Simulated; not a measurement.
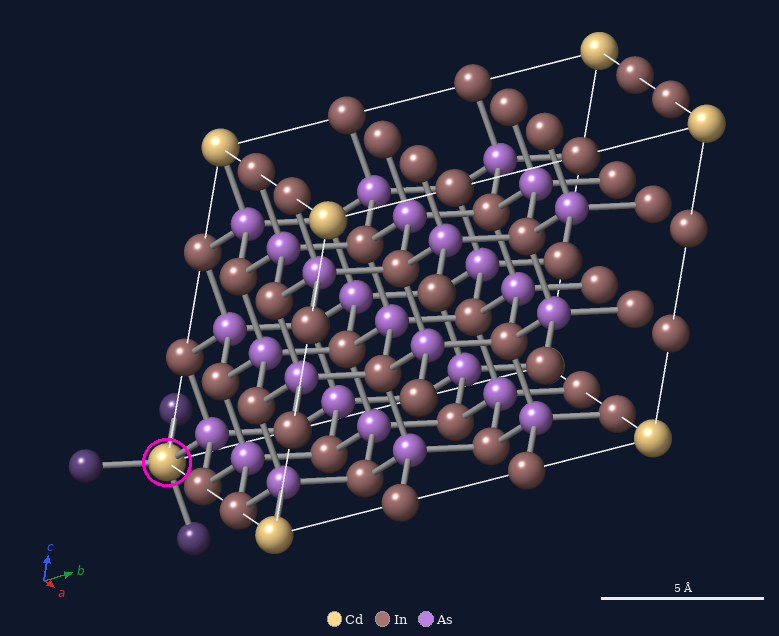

View slightly off an axis, drawn as a ball-and-stick model. Lines trace the edges of the simulation cell. The neighbours of the ringed atom that lie outside the box are added in fainter colours.

Cell parameters: a = 12.804 Å, b = 12.804 Å, c = 12.804 Å, α = 60.00°, β = 60.00°, γ = 60.00°.

Bonds shown: As–Cd up to 3.29 Å, As–In up to 3.29 Å (cut-off distances).

The composition is CdIn$_{26}$As$_{27}$.

Question: What are the crystal system and the lattice centring?

Answer: Face-centred cubic.

Question: What sits at the ringed site, and what is around it?

Answer: It is the only cadmium atom in the cell, bonded to four As in a tetrahedral arrangement at about 2.6 Å.

Question: Which atoms are bonded to In?

Answer: Each In has four As in a tetrahedral arrangement at about 2.6 Å.

Question: Is the bonded network molecular, chain-like, layered or three-dimensional?

Answer: The bonds build a three-dimensional framework.

It goes back to a structure as deposited in the Crystallography Open Database, repeated into a supercell with a point defect put in. Earlier steps of the study may have refined or changed the cell and positions. It went into a calculation with the program.

At this level of theory the cell isn't at rest (compressed, at 4 GPa), so its distances can differ from those at equilibrium, the more so the softer the solid.

A run of the calculation behind this (54 atoms in its input) took 86 s of wall time on 4 threads of Arm Neoverse V2, with a peak memory of 6.4 GiB. Launch command: `dft run input.yaml --threads 4 --pin off --max-ram 8192MiB --backend cpu --events-out ev --progress --plain --runs-dir out`. The host was shared, and the program was a development build.
